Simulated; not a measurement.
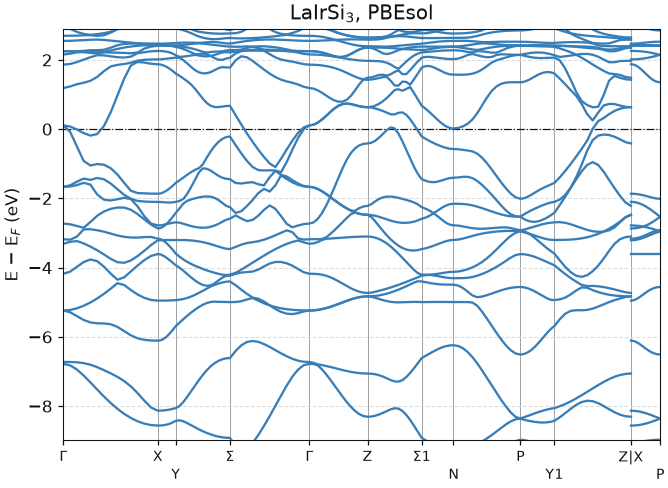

Band structure. Energies are counted from the Fermi level.

**What lattice type does the k path imply?**

A body-centred tetragonal lattice: the path Γ–X–Y–Σ–Γ–Z–Σ1–N–P–Y1–Z|X–P runs through the special points of its Brillouin zone.

System: LaIrSi₃, space group I4mm, 5 atoms in the primitive cell.

```cif
data_structure
_symmetry_space_group_name_H-M 'P 1'
_symmetry_Int_Tables_number 1
_cell_length_a 5.7713
_cell_length_b 5.7713
_cell_length_c 5.7713
_cell_angle_alpha 136.491
_cell_angle_beta 136.491
_cell_angle_gamma 63.222
_cell_volume 89.95
loop_
_atom_site_label
_atom_site_type_symbol
_atom_site_fract_x
_atom_site_fract_y
_atom_site_fract_z
_atom_site_occupancy
Ir1 Ir 0.65530 0.65530 0.00000 1
La1 La 0.00000 0.00000 0.00000 1
Si1 Si 0.41120 0.41120 0.00000 1
Si2 Si 0.26150 0.76150 0.50000 1
Si3 Si 0.76150 0.26150 0.50000 1
```

PBEsol, built-in PAW, no spin polarisation, no spin-orbit coupling, 9×9×9 k mesh, 420 eV cutoff, Fermi-Dirac smearing of 0.05 eV.

**Does this material conduct, going by its bands?**

A metal: bands cross the Fermi level along this path.

**Which levels at P lie nearest to the Fermi level?**

At P the nearest levels lie 2.01 eV below and 1.35 eV above the Fermi level.

Spin-orbit coupling is left out, which matters for Ir. The PAW data sets were made with another functional. In reduced coordinates of the cell that was run, X is (0, 0, 0.5), Y is (−0.095, 0.095, 0.5), Σ is (−0.297, 0.297, 0.297), Z is (0.5, 0.5, −0.5), Σ1 is (0.297, 0.703, −0.297), N is (0, 0.5, 0), P is (0.25, 0.25, 0.25) and Y1 is (0.5, 0.5, −0.095).

Time and hardware: the PBEsol band structure behind this (5 atoms in its input) took 24 s (wall time) on 2 threads of Intel Xeon Platinum 8375C (Ice Lake), with a peak memory of 0.67 GiB. The command was `dft run input.yaml --threads 2 --pin off --max-ram 5632MiB --backend cpu --events-out ev --progress --plain --runs-dir out`. The host was shared with other jobs. The program was a development build.
